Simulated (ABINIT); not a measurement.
**Geometry relaxation, with input and output: PbO2 (part 2 of 3)**

PbO2 (Fm-3m, 3 atoms in the cell); Kohn-Sham DFT of a periodic cell, LDA, PseudoDojo NC SR LDA v0.4.1 standard, no spin polarisation (ABINIT 10.8.3); cutoff 1142.88 eV, 7×7×7 k-mesh, fermi-dirac of 0.05 eV. The structure derives from a Materials Project entry.

Geometry of the input (Å; fractional positions):
```
0.0000  2.7020  2.7020
2.7020  0.0000  2.7020
2.7020  2.7020  0.0000
Pb 0.0000  0.0000  0.0000
O  0.7500  0.7500  0.7500
O  0.2500  0.2500  0.2500
```

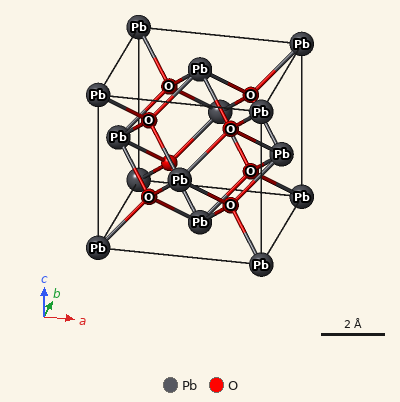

The structure as given in the input (ball-and-stick view of the cell 4 times as large as that of the calculation, set on its symmetry axes, seen at an oblique angle).

## Output, continued
```
 Cartesian components of stress tensor (hartree/bohr^3)
  sigma(1 1)=  2.02613051E-04  sigma(3 2)=  0.00000000E+00
  sigma(2 2)=  2.02613051E-04  sigma(3 1)=  0.00000000E+00
  sigma(3 3)=  2.02613051E-04  sigma(2 1)=  0.00000000E+00

--- !ResultsGS
iteration_state: {dtset: 1, itime: 2, icycle: 1, }
comment   : Summary of ground state results
lattice_vectors:
- [  0.0000000,   5.0561719,   5.0561719, ]
- [  5.0561719,   0.0000000,   5.0561719, ]
- [  5.0561719,   5.0561719,   0.0000000, ]
lattice_lengths: [   7.15051,    7.15051,    7.15051, ]
lattice_angles: [ 60.000,  60.000,  60.000, ] # degrees, (23, 13, 12)
lattice_volume:   2.5852080E+02
convergence: {deltae:  1.620E-12, res2:  7.322E-14, residm:  3.142E-07, diffor: null, }
etotal    :  -1.03199557E+02
entropy   :   0.00000000E+00
fermie    :   1.54551073E-01
cartesian_stress_tensor: # hartree/bohr^3
- [  2.02613051E-04,   0.00000000E+00,   0.00000000E+00, ]
- [  0.00000000E+00,   2.02613051E-04,   0.00000000E+00, ]
- [  0.00000000E+00,   0.00000000E+00,   2.02613051E-04, ]
pressure_GPa:  -5.9611E+00
xred      :
- [  0.0000E+00,   0.0000E+00,   0.0000E+00, Pb]
- [  7.5000E-01,   7.5000E-01,   7.5000E-01,  O]
- [  2.5000E-01,   2.5000E-01,   2.5000E-01,  O]
cartesian_forces: # hartree/bohr
- [  3.46709775E-32,  -3.46709775E-32,   3.46709775E-32, ]
- [  3.46709775E-32,  -3.46709775E-32,   3.46709775E-32, ]
- [ -6.93419549E-32,   6.93419549E-32,  -6.93419549E-32, ]
force_length_stats: {min:   6.00518945E-32, max:   1.20103789E-31, mean:   8.00691927E-32, }
...

 Integrated electronic density in atomic spheres:
 ------------------------------------------------
 Atom  Sphere_radius  Integrated_density
    1        2.00000          9.94684385
    2        2.00000          6.06125416
    3        2.00000          6.06125416

---OUTPUT-----------------------------------------------------------------------

 Cartesian coordinates (xcart) [bohr]
  0.00000000000000E+00  0.00000000000000E+00  0.00000000000000E+00
  7.58425790876263E+00  7.58425790876263E+00  7.58425790876263E+00
  2.52808596958754E+00  2.52808596958754E+00  2.52808596958754E+00
 Reduced coordinates (xred)
  0.00000000000000E+00  0.00000000000000E+00  0.00000000000000E+00
  7.50000000000000E-01  7.50000000000000E-01  7.50000000000000E-01
  2.50000000000000E-01  2.50000000000000E-01  2.50000000000000E-01
 Cartesian forces (fcart) [Ha/bohr]; max,rms= 6.93420E-32 4.90322E-32 (free atoms)
  3.46709774689837E-32 -3.46709774689837E-32  3.46709774689837E-32
  3.46709774689837E-32 -3.46709774689837E-32  3.46709774689837E-32
 -6.93419549379674E-32  6.93419549379674E-32 -6.93419549379674E-32
 Gradient of E wrt nuclear positions in reduced coordinates (gred)
  7.26441835981883E-48 -3.50604846764894E-31 -2.33735746674263E-48
  7.26441835981883E-48 -3.50604846764894E-31 -2.33735746674263E-48
 -2.96624206003605E-48  7.01209693529788E-31  1.62373095930869E-47
 Scale of Primitive Cell (acell) [bohr]
  7.15050693007167E+00  7.15050693007168E+00  7.15050693007168E+00
 Real space primitive translations (rprimd) [bohr]
  0.00000000000000E+00  5.05617193917508E+00  5.05617193917508E+00
  5.05617193917509E+00  0.00000000000000E+00  5.05617193917509E+00
  5.05617193917509E+00  5.05617193917509E+00  0.00000000000000E+00
 Unitary Cell Volume (ucvol) [Bohr^3]=  2.58520803955934E+02
 Angles (23,13,12)= [degrees]
  6.00000000000000E+01  6.00000000000000E+01  6.00000000000000E+01
 Lengths [Bohr]
  7.15050693007167E+00  7.15050693007168E+00  7.15050693007168E+00
 Stress tensor in cartesian coordinates (strten) [Ha/bohr^3]
  2.02613050607380E-04  0.00000000000000E+00  0.00000000000000E+00
  0.00000000000000E+00  2.02613050607384E-04  0.00000000000000E+00
  0.00000000000000E+00  0.00000000000000E+00  2.02613050607391E-04
 Total energy (etotal) [Ha]= -1.03199556952537E+02

 Difference of energy with previous step (new-old):
           Absolute (Ha)=-2.05473E-03
           Relative     =-1.99104E-05

--- Iteration: ( 3/50) Internal Cycle: (1/1)
--------------------------------------------------------------------------------

---SELF-CONSISTENT-FIELD CONVERGENCE--------------------------------------------

--- !BeginCycle
iteration_state: {dtset: 1, itime: 3, icycle: 1, }
solver: {iscf: 7, nstep: 80, nline: 4, wfoptalg: 0, }
tolerances: {tolvrs: 1.00E-12, }
...

     iter   Etot(hartree)      deltaE(h)  residm     vres2
 ETOT  1  -103.18174843325    -1.032E+02 6.589E-03 1.936E+02
 ETOT  2  -103.18123242496     5.160E-04 1.989E-04 1.263E+02
 ETOT  3  -103.19942505963    -1.819E-02 5.443E-04 1.046E+01
 ETOT  4  -103.20057113277    -1.146E-03 7.549E-05 3.668E-01
 ETOT  5  -103.20059241203    -2.128E-05 3.579E-05 5.390E-03
 ETOT  6  -103.20059273936    -3.273E-07 9.042E-06 2.801E-05
 ETOT  7  -103.20059274133    -1.978E-09 6.409E-06 1.616E-07
 ETOT  8  -103.20059274136    -2.775E-11 1.580E-06 3.590E-09
 ETOT  9  -103.20059274136    -9.948E-14 1.307E-06 1.073E-12
 ETOT 10  -103.20059274136    -1.648E-12 3.302E-07 1.316E-13

 At SCF step   10       vres2   =  1.32E-13 < tolvrs=  1.00E-12 =>converged.

 Cartesian components of stress tensor (hartree/bohr^3)
  sigma(1 1)= -3.46889458E-05  sigma(3 2)=  0.00000000E+00
  sigma(2 2)= -3.46889458E-05  sigma(3 1)=  0.00000000E+00
  sigma(3 3)= -3.46889458E-05  sigma(2 1)=  0.00000000E+00

--- !ResultsGS
iteration_state: {dtset: 1, itime: 3, icycle: 1, }
comment   : Summary of ground state results
lattice_vectors:
- [  0.0000000,   4.9799739,   4.9799739, ]
- [  4.9799739,   0.0000000,   4.9799739, ]
- [  4.9799739,   4.9799739,   0.0000000, ]
lattice_lengths: [   7.04275,    7.04275,    7.04275, ]
lattice_angles: [ 60.000,  60.000,  60.000, ] # degrees, (23, 13, 12)
lattice_volume:   2.4700810E+02
convergence: {deltae: -1.648E-12, res2:  1.316E-13, residm:  3.302E-07, diffor: null, }
etotal    :  -1.03200593E+02
entropy   :   0.00000000E+00
fermie    :   1.75967436E-01
cartesian_stress_tensor: # hartree/bohr^3
- [ -3.46889458E-05,   0.00000000E+00,   0.00000000E+00, ]
- [  0.00000000E+00,  -3.46889458E-05,   0.00000000E+00, ]
- [  0.00000000E+00,   0.00000000E+00,  -3.46889458E-05, ]
pressure_GPa:   1.0206E+00
xred      :
- [ -8.5006E-33,   2.5502E-32,  -8.5006E-33, Pb]
- [  7.5000E-01,   7.5000E-01,   7.5000E-01,  O]
- [  2.5000E-01,   2.5000E-01,   2.5000E-01,  O]
cartesian_forces: # hartree/bohr
- [ -0.00000000E+00,  -0.00000000E+00,  -0.00000000E+00, ]
- [ -0.00000000E+00,  -0.00000000E+00,  -0.00000000E+00, ]
- [ -0.00000000E+00,  -0.00000000E+00,  -0.00000000E+00, ]
force_length_stats: {min:   0.00000000E+00, max:   0.00000000E+00, mean:   0.00000000E+00, }
...

 Integrated electronic density in atomic spheres:
 ------------------------------------------------
 Atom  Sphere_radius  Integrated_density
    1        2.00000          9.93691015
    2        2.00000          6.10405773
    3        2.00000          6.10405773

---OUTPUT-----------------------------------------------------------------------

 Cartesian coordinates (xcart) [bohr]
  8.46651437463460E-32 -8.46651437463460E-32  8.46651437463460E-32
  7.46996083922584E+00  7.46996083922584E+00  7.46996083922584E+00
  2.48998694640861E+00  2.48998694640861E+00  2.48998694640861E+00
 Reduced coordinates (xred)
 -8.50056100378973E-33  2.55016830113692E-32 -8.50056100378973E-33
  7.50000000000000E-01  7.50000000000000E-01  7.50000000000000E-01
  2.50000000000000E-01  2.50000000000000E-01  2.50000000000000E-01
 Cartesian forces (fcart) [Ha/bohr]; max,rms= 0.00000E+00 0.00000E+00 (free atoms)
 -0.00000000000000E+00 -0.00000000000000E+00 -0.00000000000000E+00
 -0.00000000000000E+00 -0.00000000000000E+00 -0.00000000000000E+00
 -0.00000000000000E+00 -0.00000000000000E+00 -0.00000000000000E+00
 Gradient of E wrt nuclear positions in reduced coordinates (gred)
  0.00000000000000E+00  0.00000000000000E+00  0.00000000000000E+00
  0.00000000000000E+00  0.00000000000000E+00  0.00000000000000E+00
  0.00000000000000E+00  0.00000000000000E+00  0.00000000000000E+00
 Scale of Primitive Cell (acell) [bohr]
  7.04274661948606E+00  7.04274661948606E+00  7.04274661948606E+00
 Real space primitive translations (rprimd) [bohr]
  0.00000000000000E+00  4.97997389281722E+00  4.97997389281722E+00
  4.97997389281722E+00  0.00000000000000E+00  4.97997389281722E+00
  4.97997389281722E+00  4.97997389281722E+00  0.00000000000000E+00
 Unitary Cell Volume (ucvol) [Bohr^3]=  2.47008099208911E+02
 Angles (23,13,12)= [degrees]
  6.00000000000000E+01  6.00000000000000E+01  6.00000000000000E+01
 Lengths [Bohr]
  7.04274661948606E+00  7.04274661948606E+00  7.04274661948606E+00
 Stress tensor in cartesian coordinates (strten) [Ha/bohr^3]
 -3.46889457772323E-05  0.00000000000000E+00  0.00000000000000E+00
  0.00000000000000E+00 -3.46889457772254E-05  0.00000000000000E+00
  0.00000000000000E+00  0.00000000000000E+00 -3.46889457772288E-05
 Total energy (etotal) [Ha]= -1.03200592741363E+02

 Difference of energy with previous step (new-old):
           Absolute (Ha)=-1.03579E-03
           Relative     =-1.00367E-05

--- Iteration: ( 4/50) Internal Cycle: (1/1)
--------------------------------------------------------------------------------

---SELF-CONSISTENT-FIELD CONVERGENCE--------------------------------------------

--- !BeginCycle
iteration_state: {dtset: 1, itime: 4, icycle: 1, }
solver: {iscf: 7, nstep: 80, nline: 4, wfoptalg: 0, }
tolerances: {tolvrs: 1.00E-12, }
...

     iter   Etot(hartree)      deltaE(h)  residm     vres2
 ETOT  1  -103.20020742499    -1.032E+02 2.811E-06 4.121E+00
 ETOT  2  -103.20019638960     1.104E-05 3.458E-06 2.707E+00
 ETOT  3  -103.20059466062    -3.983E-04 1.129E-05 2.096E-01
 ETOT  4  -103.20061751301    -2.285E-05 1.320E-06 8.275E-03
 ETOT  5  -103.20061802753    -5.145E-07 7.860E-07 1.090E-04
 ETOT  6  -103.20061803369    -6.162E-09 2.048E-07 4.243E-07
 ETOT  7  -103.20061803374    -5.329E-11 1.240E-07 2.399E-10
 ETOT  8  -103.20061803374    -9.521E-13 3.320E-08 1.406E-11
 ETOT  9  -103.20061803374     4.121E-13 2.493E-08 2.644E-14

 At SCF step    9       vres2   =  2.64E-14 < tolvrs=  1.00E-12 =>converged.

 Cartesian components of stress tensor (hartree/bohr^3)
  sigma(1 1)=  2.74469203E-06  sigma(3 2)=  0.00000000E+00
  sigma(2 2)=  2.74469203E-06  sigma(3 1)=  0.00000000E+00
  sigma(3 3)=  2.74469203E-06  sigma(2 1)=  0.00000000E+00

--- !ResultsGS
iteration_state: {dtset: 1, itime: 4, icycle: 1, }
comment   : Summary of ground state results
lattice_vectors:
- [  0.0000000,   4.9906863,   4.9906863, ]
- [  4.9906863,   0.0000000,   4.9906863, ]
- [  4.9906863,   4.9906863,   0.0000000, ]
lattice_lengths: [   7.05790,    7.05790,    7.05790, ]
lattice_angles: [ 60.000,  60.000,  60.000, ] # degrees, (23, 13, 12)
lattice_volume:   2.4860554E+02
convergence: {deltae:  4.121E-13, res2:  2.644E-14, residm:  2.493E-08, diffor: null, }
etotal    :  -1.03200618E+02
entropy   :   0.00000000E+00
fermie    :   1.72991204E-01
cartesian_stress_tensor: # hartree/bohr^3
- [  2.74469203E-06,   0.00000000E+00,   0.00000000E+00, ]
- [  0.00000000E+00,   2.74469203E-06,   0.00000000E+00, ]
- [  0.00000000E+00,   0.00000000E+00,   2.74469203E-06, ]
pressure_GPa:  -8.0752E-02
xred      :
- [ -7.7781E-33,   2.3334E-32,  -7.7781E-33, Pb]
- [  7.5000E-01,   7.5000E-01,   7.5000E-01,  O]
- [  2.5000E-01,   2.5000E-01,   2.5000E-01,  O]
cartesian_forces: # hartree/bohr
- [ -0.00000000E+00,  -0.00000000E+00,  -0.00000000E+00, ]
- [ -0.00000000E+00,  -0.00000000E+00,  -0.00000000E+00, ]
- [ -0.00000000E+00,  -0.00000000E+00,  -0.00000000E+00, ]
force_length_stats: {min:   0.00000000E+00, max:   0.00000000E+00, mean:   0.00000000E+00, }
...

 Integrated electronic density in atomic spheres:
 ------------------------------------------------
 Atom  Sphere_radius  Integrated_density
    1        2.00000          9.95148476
    2        2.00000          6.10564232
    3        2.00000          6.10564232

---OUTPUT-----------------------------------------------------------------------

 Cartesian coordinates (xcart) [bohr]
  7.76365679953278E-32 -7.76365679953278E-32  7.76365679953278E-32
  7.48602939850930E+00  7.48602939850930E+00  7.48602939850930E+00
  2.49534313283643E+00  2.49534313283643E+00  2.49534313283643E+00
 Reduced coordinates (xred)
 -7.77814551571101E-33  2.33344365471330E-32 -7.77814551571101E-33
  7.50000000000000E-01  7.50000000000000E-01  7.50000000000000E-01
  2.50000000000000E-01  2.50000000000000E-01  2.50000000000000E-01
 Cartesian forces (fcart) [Ha/bohr]; max,rms= 0.00000E+00 0.00000E+00 (free atoms)
 -0.00000000000000E+00 -0.00000000000000E+00 -0.00000000000000E+00
 -0.00000000000000E+00 -0.00000000000000E+00 -0.00000000000000E+00
 -0.00000000000000E+00 -0.00000000000000E+00 -0.00000000000000E+00
 Gradient of E wrt nuclear positions in reduced coordinates (gred)
  0.00000000000000E+00  0.00000000000000E+00  0.00000000000000E+00
  0.00000000000000E+00  0.00000000000000E+00  0.00000000000000E+00
  0.00000000000000E+00  0.00000000000000E+00  0.00000000000000E+00
 Scale of Primitive Cell (acell) [bohr]
  7.05789620246370E+00  7.05789620246370E+00  7.05789620246370E+00
 Real space primitive translations (rprimd) [bohr]
  0.00000000000000E+00  4.99068626567287E+00  4.99068626567287E+00
  4.99068626567287E+00  0.00000000000000E+00  4.99068626567287E+00
  4.99068626567287E+00  4.99068626567287E+00  0.00000000000000E+00
 Unitary Cell Volume (ucvol) [Bohr^3]=  2.48605540604491E+02
 Angles (23,13,12)= [degrees]
  6.00000000000000E+01  6.00000000000000E+01  6.00000000000000E+01
 Lengths [Bohr]
  7.05789620246370E+00  7.05789620246370E+00  7.05789620246370E+00
 Stress tensor in cartesian coordinates (strten) [Ha/bohr^3]
  2.74469203243727E-06  0.00000000000000E+00  0.00000000000000E+00
  0.00000000000000E+00  2.74469203244074E-06  0.00000000000000E+00
  0.00000000000000E+00  0.00000000000000E+00  2.74469203244768E-06
 Total energy (etotal) [Ha]= -1.03200618033741E+02

 Difference of energy with previous step (new-old):
           Absolute (Ha)=-2.52924E-05
           Relative     =-2.45080E-07

--- Iteration: ( 5/50) Internal Cycle: (1/1)
```

Time and hardware: a run of the LDA cell relaxation behind this (3 atoms in its input) took 4.2 min (wall time) on one thread of Arm Neoverse V1. Launch command: `abinit run.abi > log 2>&1`. The host was shared with other jobs.
